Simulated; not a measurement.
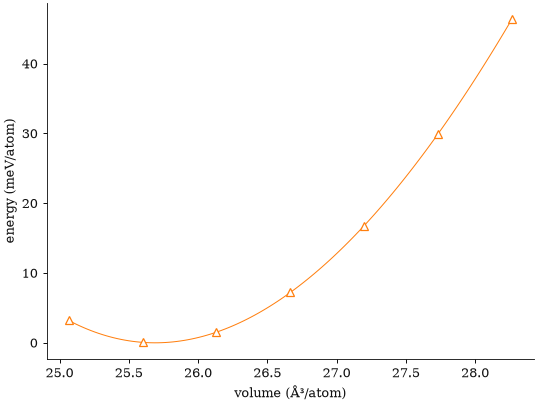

The plot gives the computed energy against volume for Sb, space group Fm-3m (No. 225).

Structure:
```xyz
1
Lattice="0.0000 2.3712 2.3712 2.3712 0.0000 2.3712 2.3712 2.3712 0.0000" Properties=species:S:1:pos:R:3 pbc="T T T"
Sb    0.0000    0.0000    0.0000
```

Method: plane-wave DFT, no spin polarisation; energies at scaled volumes of the given cell, shape and fractions fixed, counted from the fit's minimum, third-order Birch-Murnaghan fit. Level: LDA.

- k mesh: 10×10×10
- occupations: Fermi–Dirac
- smearing width: 0.05 eV
- potentials: built-in PAW
- wave cutoff: 420 eV
- density cutoff: 1680 eV

This calculation gives: equilibrium volume 25.69 Å³/atom and bulk modulus 65.6 GPa.

Now the level changes from LDA to r2SCAN. The second calculation uses wave cutoff 500.0 eV. What happens?

The equilibrium volume rises from 25.69 to 27.15 Å³/atom (+5.7 %) and the bulk modulus falls from 65.6 to 57.6 GPa (−12 %).

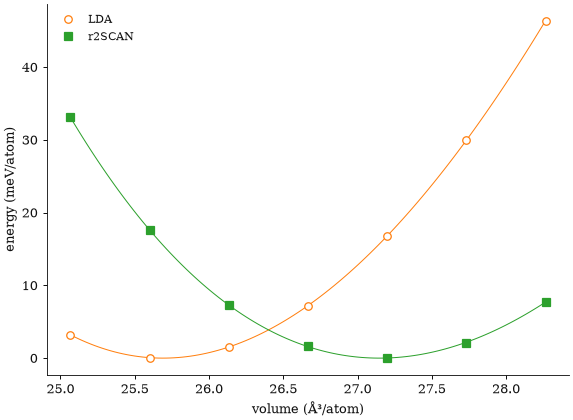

The two results together.

V0 and the bulk modulus come from third-order Birch–Murnaghan fits.

Wall time of the runs: LDA single point (7 runs), 0.68 to 0.88 s each; r2SCAN single point (7 runs), 1.2 to 1.8 s each; LDA equation of state, 5.5 s; r2SCAN equation of state, 10 s. They ran on 2 threads of AMD EPYC 7R43 (Zen 3). The times give a sense of scale, and aren't a controlled comparison. The hosts were shared, so the times are rough. The program was a development build.
